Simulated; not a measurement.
```yaml
crystal:
  lattice:
    - [4.92433, 0.00000, 0.00000]
    - [0.00000, 5.23007, 0.00000]
    - [0.00000, 0.00000, 2.83505]
  atoms:
    - { symbol: Ge, position: [0.00000, 0.75000, 0.06406] }
    - { symbol: Ge, position: [0.50000, 0.25000, 0.56406] }
    - { symbol: Ge, position: [0.00000, 0.25000, 0.93594] }
    - { symbol: Ge, position: [0.50000, 0.75000, 0.43594] }
```

Space group Imma; a structure from a database of computed crystals, not necessarily the ambient phase; computed pressure about 2 GPa in this cell.

These are results of Kohn-Sham DFT of a periodic cell, HSE06, built-in PAW, not measurements.

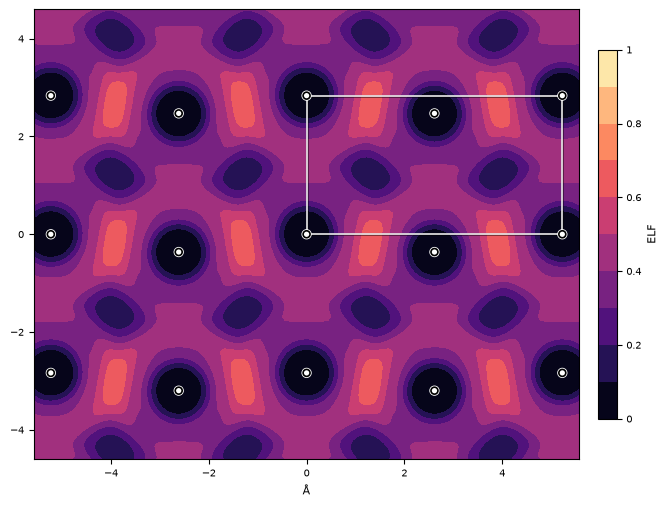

Ge. Electron localisation function on the (100) plane of the conventional cell. Circles mark the nuclei in the plane (Ge).

In a PAW calculation such maps are meaningful between the atoms, not at the nuclei.

Q: Describe what can be read from this map.

A: Atoms in the plane: Ge. Ge–Ge (2.64 Å): the ELF peaks at about 0.70 between the atoms. Ge–Ge (2.84 Å): the ELF is about 0.50 at the midpoint.

Q: Metal or insulator at this level of theory?

A: It has no gap at the Fermi level in this calculation.

Cost: a run of the HSE06 single point behind this (2 atoms in its input) needed 20 s of wall time on one NVIDIA H100 GPU, with 2 threads of AMD EPYC 7R13 (Zen 3). The host was shared, and the program was a development build.
